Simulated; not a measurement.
Geometry relaxation of C (part 2 of 2)

C (Fd-3m, 2 atoms in the cell); DFT PBEsol, scalar-relativistic, plane waves, PAW, no spin polarisation; cutoff 420 eV, 12×12×12 k-mesh, Gaussian smearing of 0.02 eV. The structure derives from an entry of the Crystallography Open Database.

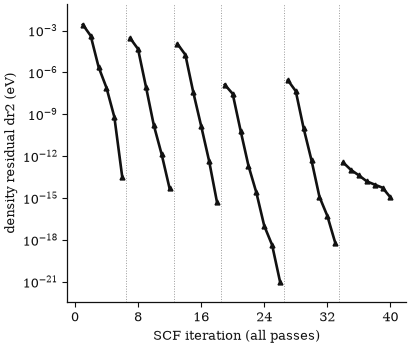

*Convergence of the self-consistent field: density residual dr2 against the SCF iteration. The dotted lines part the SCF passes of the relaxation: geometry steps, rejected trials and re-solves on a re-selected basis.*

The 6 passes take 6 to 8 iterations each, 40 in all.

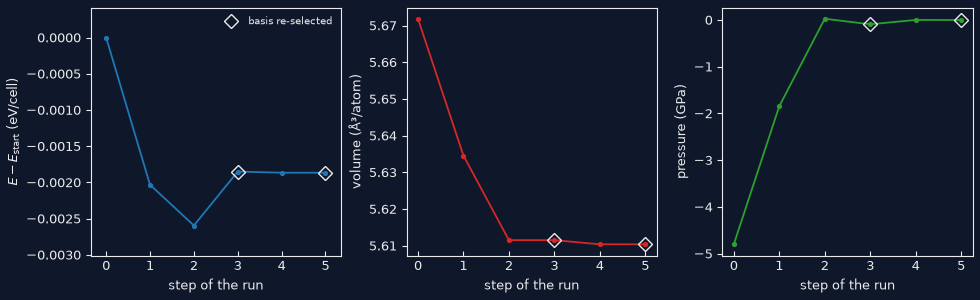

*Progress of the relaxation, step by step (the first geometry is step 0 here and step 1 in the log).*

No atom moves by more than 0.005 Å relative to the cell. The volume changes by −1.1 %, with a = b = c 3.567 → 3.554 Å (−0.4 %). Among the contacts that change: C1–C2 1.544 → 1.539 Å. The space group stays Fd-3m (No. 227). After 3 geometry steps the energy has fallen by 1.9 meV per cell of the calculation. All forces vanish by symmetry, so only the cell relaxes. Pressure: −4.80 GPa at the start and 0.00 GPa at the end. 1 further SCF at an unchanged geometry re-selected the plane-wave basis for the new cell. The energy change given includes the shifts at the re-selections in mid-walk, which come without any move. A last SCF at the same geometry on a re-selected plane-wave basis shifts the energy by next to nothing (0.0 meV per cell of the calculation). (Atoms are counted from 1 in the order of the input.)

```
basis re-selected at this cell: Δ(F+E_penalty+E_count) = -1.137e-13 eV, ΔP = -0.001 GPa vs the last step (what re-selecting the basis moved, of the pressure what is left beyond the Pulay correction that the steps carried, after the strain that the cell walked since its last selection, with what the two solves' SCF thresholds leave and, on support functions, any second-order correction that the steps lacked; it is no measure of the basis error at this ecutwfc). This SCF's stress stands 1.15e-3 GPa from its target on what of the cell is left free (relax.cell.stress_tol is 5.00e-2 GPa) and its largest allowed force component is 2.22e-16 eV/Å (relax.f_tol is 5.00e-3 eV/Å): within both
SCF converged after 7 iterations
Free energy (F): -493.335999 eV
Harris-Foulkes:  -493.335999 eV  (|F-HF|=5.68e-14)
Internal energy: -493.335999 eV  (E = F + TS)
E sigma→0 (E₀):  -493.335999 eV
Fermi energy:    15.519839 eV
--- Per-component energies (eV) ---
  E_band       = 35.319680
  E_kinetic    = 184.674628
  E_local      = -120.850139  (includes V_loc(G=0)·N_el)
  E_nonlocal   = 53.511033
  E_hartree    = 26.158140
  E_xc         = -96.918681
  E_vxc        = -120.694063  (∫ρ·V_xc dr)
  E_paw        = -190.725754  (= ΣΔE_a)
  E_vpaw       = -13.638077  (= ΣTr[D̂ρ^β])
  E_aug_tail   = 0.000017  (compensation charges beyond the density's cutoff)
  E_ewald      = -349.227444
  E_core_change = 0.042201  (= ΣΔE_core)
  E_smearing   = -0.000000  (= −TS)
  E_closure    = 0.000000  (closes the sum)
  Σ components = -493.335999   (vs F -493.335999, Δ=0.00e0)
--- Forces (eV/Å), atoms counted from 1 ---
  atom   1  C     -0.00000000    -0.00000000    -0.00000000
  atom   2  C      0.00000000     0.00000000     0.00000000
  max |Σ_I F_I| component: 3.70e-17 eV/Å
--- Stress (GPa, compression-positive) ---
       -0.001154       0.000000       0.000000
        0.000000      -0.001154      -0.000000
       -0.000000       0.000000      -0.001154
  P = ⅓ Tr σ = -0.0012 GPa (-0.012 kbar)
--- Band table (eV; the first three rows and the last of 72) ---
  k-point 0: bands = ["-8.1814", "13.4869", "13.4869", "13.4869", "19.0573", "19.0573", "19.0573", "27.0474"]
  k-point 1: bands = ["-7.9872", "12.2402", "13.1570", "13.1570", "19.4883", "19.4883", "19.7893", "27.1954"]
  k-point 2: bands = ["-7.4069", "9.6789", "12.4437", "12.4437", "20.4196", "20.4196", "20.9061", "27.6172"]
  k-point 71: bands = ["1.4689", "1.4689", "4.9758", "4.9758", "23.9949", "23.9949", "25.9136", "25.9136"]
--- Relaxed structure (4 steps of the walk, 4 accepted, 2 SCFs on fresh bases) ---
  F+E_penalty+E_count = -493.33599860 eV   max|allowed force component| = 2.220e-16 eV/Å   (the final SCF, on the basis selected at the relaxed cell)
  cell:  # Å, volume = 11.2208 Å³
    - [5.055154815751478e-35, 1.776904613622227, 1.776904613622227]
    - [1.776904613622227, 9.812981545861826e-35, 1.776904613622227]
    - [1.776904613622227, 1.776904613622227, 2.2491290613953194e-35]
  atoms:
    - { symbol: C, position: [-7.87455165098863e-36, 1.6874039252118493e-35, -3.374807850423699e-36] }
    - { symbol: C, position: [0.24999999999999997, 0.24999999999999997, 0.24999999999999997] }
```

## Trajectory as extended XYZ (Å, eV, eV/Å), 6 frames, from step=1 to step=6
```
2
Lattice="0.0000 1.7834 1.7834 1.7834 0.0000 1.7834 1.7834 1.7834 0.0000" Properties=species:S:1:pos:R:3:forces:R:3 step=1 energy=-493.33413 pressure_GPa=-4.80
C     0.0000    0.0000    0.0000    0.0000   0.0000   0.0000
C     0.8917    0.8917    0.8917    0.0000   0.0000   0.0000
2
Lattice="0.0000 1.7795 1.7795 1.7795 0.0000 1.7795 1.7795 1.7795 0.0000" Properties=species:S:1:pos:R:3:forces:R:3 step=2 energy=-493.33616 pressure_GPa=-1.85
C     0.0000    0.0000    0.0000    0.0000   0.0000   0.0000
C     0.8897    0.8897    0.8897    0.0000   0.0000   0.0000
2
Lattice="0.0000 1.7770 1.7770 1.7770 0.0000 1.7770 1.7770 1.7770 0.0000" Properties=species:S:1:pos:R:3:forces:R:3 step=3 energy=-493.33673 pressure_GPa=0.02
C     0.0000    0.0000    0.0000    0.0000   0.0000   0.0000
C     0.8885    0.8885    0.8885    0.0000   0.0000   0.0000
2
Lattice="0.0000 1.7770 1.7770 1.7770 0.0000 1.7770 1.7770 1.7770 0.0000" Properties=species:S:1:pos:R:3:forces:R:3 step=4 energy=-493.33598 pressure_GPa=-0.09
C     0.0000    0.0000    0.0000    0.0000   0.0000   0.0000
C     0.8885    0.8885    0.8885    0.0000   0.0000   0.0000
2
Lattice="0.0000 1.7769 1.7769 1.7769 0.0000 1.7769 1.7769 1.7769 0.0000" Properties=species:S:1:pos:R:3:forces:R:3 step=5 energy=-493.33600 pressure_GPa=-0.00
C     0.0000    0.0000    0.0000    0.0000   0.0000   0.0000
C     0.8885    0.8885    0.8885    0.0000   0.0000   0.0000
2
Lattice="0.0000 1.7769 1.7769 1.7769 0.0000 1.7769 1.7769 1.7769 0.0000" Properties=species:S:1:pos:R:3:forces:R:3 step=6 energy=-493.33600 pressure_GPa=-0.00
C     0.0000    0.0000    0.0000    0.0000   0.0000   0.0000
C     0.8885    0.8885    0.8885    0.0000   0.0000   0.0000
```

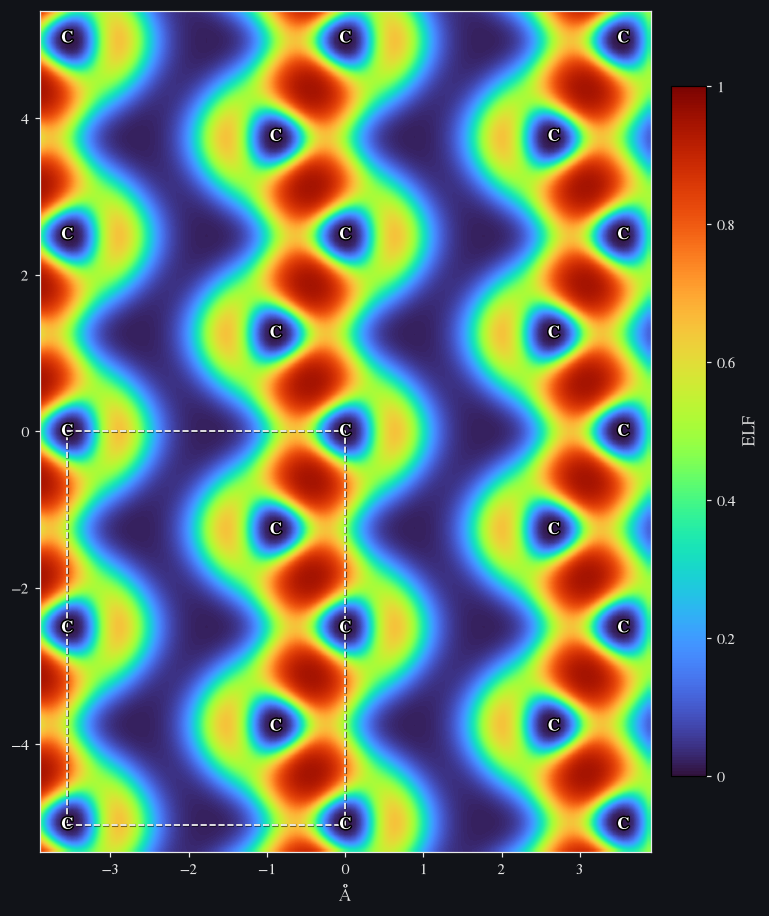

*Electron localisation function on the (110) plane of the conventional cell.*

The section cuts through C sites. The plotted fields are those of the smooth pseudo-waves, so they aren't physical inside the PAW spheres.

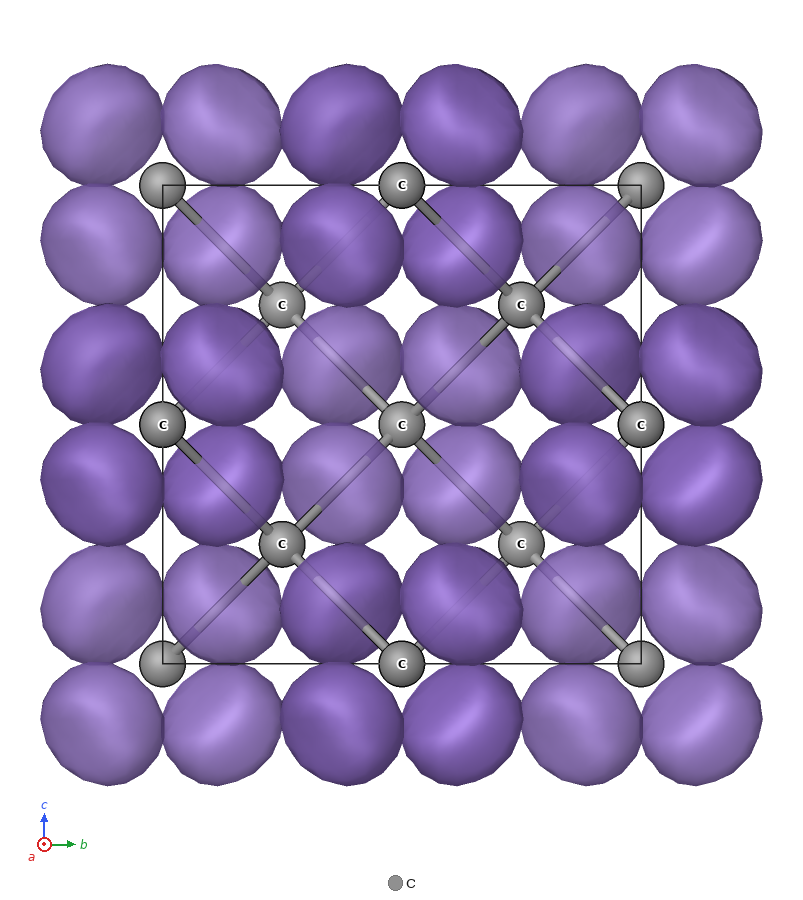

*Isosurface of the electron localisation function at 0.75 (purple), seen along the a axis. Core shells and regions of very low density are left out. Sticks mark near contacts. The outline is the cell set on symmetry axes.*

Values along some short contacts:

The run was set up as follows.

## Input
```yaml
crystal:
  lattice:
    - [0.0, 1.78337, 1.78337]
    - [1.78337, 0.0, 1.78337]
    - [1.78337, 1.78337, 0.0]
  atoms:
    - { symbol: C, position: [0.0, 0.0, 0.0] }
    - { symbol: C, position: [0.25, 0.25, 0.25] }
basis:
  ecutwfc: 420
kpoints:
  mp_grid: { grid: [12, 12, 12] }
hamiltonian:
  xc: pbesol
scf:
  occupations: { method: gaussian, width: 0.02 }
output:
  forces: true
  stress: true
  eigenvalues: true
  write_density: true
  write_potential: true
  elf: true
  volumetric_format: npy
relax:
  adjacent_minimum: "off"
  f_tol: 0.005
  max_steps: 80
  cell: { stress_tol: 0.05 }
```

Command:
```bash
dft run input.yaml --threads 4 --pin off --max-ram 11264MiB --backend cpu --events-out ev --progress --plain --runs-dir out
```

## Results in brief

| quantity | value |
| --- | --- |
| outcome | converged |
| space group (tolerance 0.01 Å) | Fd-3m (227) |
| electrons treated | 8 |
| free energy | −493.3360 eV |
| Fermi energy | 15.520 eV |
| gap on the k-point mesh | 4.07 eV |
| pressure | 0.00 GPa |
| final volume | 11.22 Å³ |
| largest force (length of the vector) at the end | under 0.001 eV/Å |
| final cell | a = 2.513 Å, b = 2.513 Å, c = 2.513 Å, α = 60.00°, β = 60.00°, γ = 60.00° |
| hardware | 4 threads of Intel Xeon @ 2.50GHz (Skylake/Cascade Lake), 192 GiB of memory available, shared host |
| wall time | 2.4 s (CPU time 6.5 s) |
| peak memory | 0.33 GiB |
